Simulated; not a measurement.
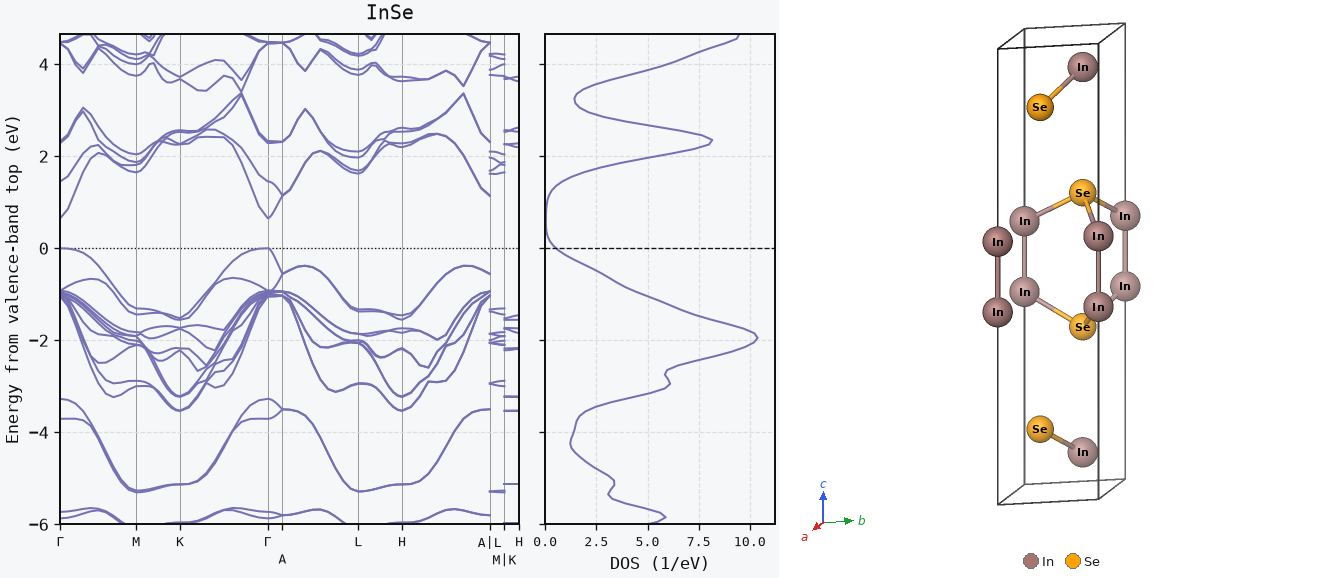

Band structure and density of states, beside the structure. Energies are counted from the top of the valence band. The DOS curve is built from the levels of the k mesh with Gaussians 0.55 eV wide, which also blur the band edges; ripples of that width can come from the mesh.

This input was run:

```yaml
crystal:
  lattice:
    - [4.0473293151, 0.0, 0.0]
    - [-2.0236646576, 3.5050900044, 0.0]
    - [0.0, 0.0, 18.05206491]
  atoms:
    - { symbol: In, position: [0.3333333333, 0.6666666667, 0.07739049] }
    - { symbol: In, position: [0.3333333333, 0.6666666667, 0.92260951] }
    - { symbol: In, position: [0.0, 0.0, 0.42260632] }
    - { symbol: In, position: [0.0, 0.0, 0.57739368] }
    - { symbol: Se, position: [0.3333333333, 0.6666666667, 0.35298428] }
    - { symbol: Se, position: [0.3333333333, 0.6666666667, 0.64701572] }
    - { symbol: Se, position: [0.6666666667, 0.3333333333, 0.14699993] }
    - { symbol: Se, position: [0.6666666667, 0.3333333333, 0.85300007] }
hamiltonian:
  xc: blyp
  pseudopotentials: { kind: paw }
kpoints:
  mp_grid: { grid: [8, 8, 2] }
  band_path:
    path:
      - [[0.0, 0.0, 0.0], [0.5, 0.0, 0.0], [0.3333333333, 0.3333333333, 0.0], [0.0, 0.0, 0.0], [0.0, 0.0, 0.5], [0.5, 0.0, 0.5], [0.3333333333, 0.3333333333, 0.5], [0.0, 0.0, 0.5]]
      - [[0.5, 0.0, 0.5], [0.5, 0.0, 0.0]]
      - [[0.3333333333, 0.3333333333, 0.0], [0.3333333333, 0.3333333333, 0.5]]
    npoints: 10
scf:
  occupations: { method: fermi_dirac, width: 0.05 }
  n_extra_bands: 20
output:
  forces: true
  stress: true
  eigenvalues: true
  fatbands: false
  write_density: true
  write_potential: true
  elf: true
  volumetric_format: npy
```

System: InSe, space group P-6m2 (No. 187), 8 atoms in the cell.

BLYP, built-in PAW, no spin polarisation, no spin-orbit coupling, 8×8×2 k mesh, 420 eV cutoff, Fermi-Dirac smearing of 0.05 eV.

Q: Is there a gap? Give its size, its kind and where the band edges lie.

A: A semiconductor. The gap along this path is 0.65 eV and direct: both edges lie at Γ.

Q: How much do the top valence band and the lowest conduction band disperse along the path?

A: The top valence band spans 1.5 eV and the lowest conduction band 1.8 eV.

Spin-orbit coupling is left out, which matters for In and Se. The PAW data sets were made with another functional. LDA, GGA and most meta-GGA functionals understate gaps. The cell is at 4 GPa in this functional. Most measured crystals of this composition in the Crystallography Open Database have another space group (No. 160).

Timing: the BLYP band structure behind this (8 atoms in its input) took 46 s of wall time on 4 threads of Arm Neoverse V1, with a peak memory of 1.5 GiB. The command was `dft run input.yaml --threads 4 --pin off --max-ram 11264MiB --backend cpu --events-out ev --progress --plain --runs-dir out`. The host was shared, and the program was a development build.
